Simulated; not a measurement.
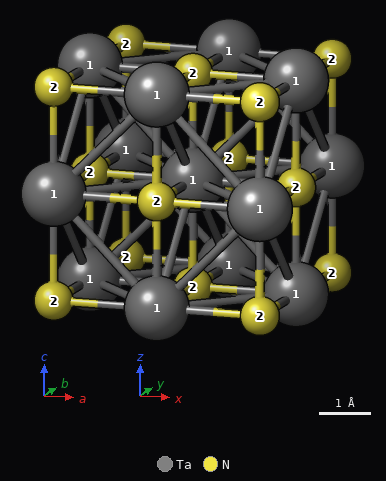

Solid TaN (Fm-3m): the cell is strained equally along x and y and separately along z, with the atoms kept at their fractional coordinates. x, y and z are the Cartesian axes of the input. The picture shows the reference cell. The picture is a ball-and-stick view of the conventional cell (4 times the calculation's cell), seen slightly off an axis. Lengths and directions refer to the drawn axes.

Method: DFT PBEsol, scalar-relativistic, plane waves, PAW. Set-up: plane-wave cutoff 420 eV; k-point mesh 18 × 18 × 18; occupations gaussian; smearing width 0.15 eV; no spin polarisation. Energies (free energies at the smearing named) are counted from the cell as listed in its source, which wasn't relaxed.

```
Ta N
1.0
     0.00000    2.17900    2.17900
     2.17900    0.00000    2.17900
     2.17900    2.17900    0.00000
Ta N
1 1
Direct
  0.50000 0.50000 0.50000
  0.00000 0.00000 0.00000
```

What energies does the calculation give on a grid with rows −0.050, −0.025, 0.000, 0.025, 0.050 and columns −0.050, −0.025, 0.000, 0.025, 0.050 (strain along x and y; strain along z)?

Answer. Rows: strain along x and y; columns: strain along z; values in meV/atom.

```
        −0.050  −0.025  0.000  0.025  0.050
−0.050     366     269    218    198    198
−0.025     179      95     58     53     69
 0.000      97      26      0      8     38
 0.025      93      35     21     41     84
 0.050     144     102    102    133    187
```

In pairs of (strain along x and y; strain along z): the lowest computed point lies at (0.000, 0.000) (0 meV/atom), the highest at (−0.050, −0.050) (366 meV/atom). The valley is tilted: raising the in-plane strain is made harder by raising the strain along z. Over the ranges scanned the energy rises more along the first axis, the in-plane strain. The pressure runs from −35.5 GPa at (0.050, 0.050) to 85.2 GPa at (−0.050, −0.050).

As a map, interpolated between the computed points (dots):

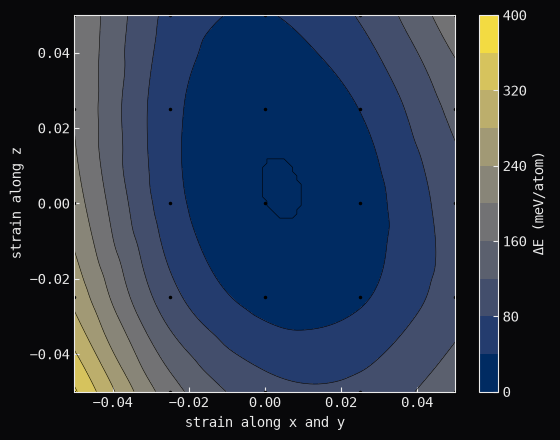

Timing: 25 of the runs behind this (PBEsol single point; inputs of 2 atoms) took 3.1 to 12 s of wall time each (median 8.3 s), on one thread of Intel Xeon Platinum 8488C (Sapphire Rapids) or Intel Xeon at 2.7 GHz. Launch command: `dft run input.yaml --threads 1 --pin off --max-ram 2560MiB --backend cpu --events-out ev --progress --plain --runs-dir out`. The hosts were shared, and the program was a development build.
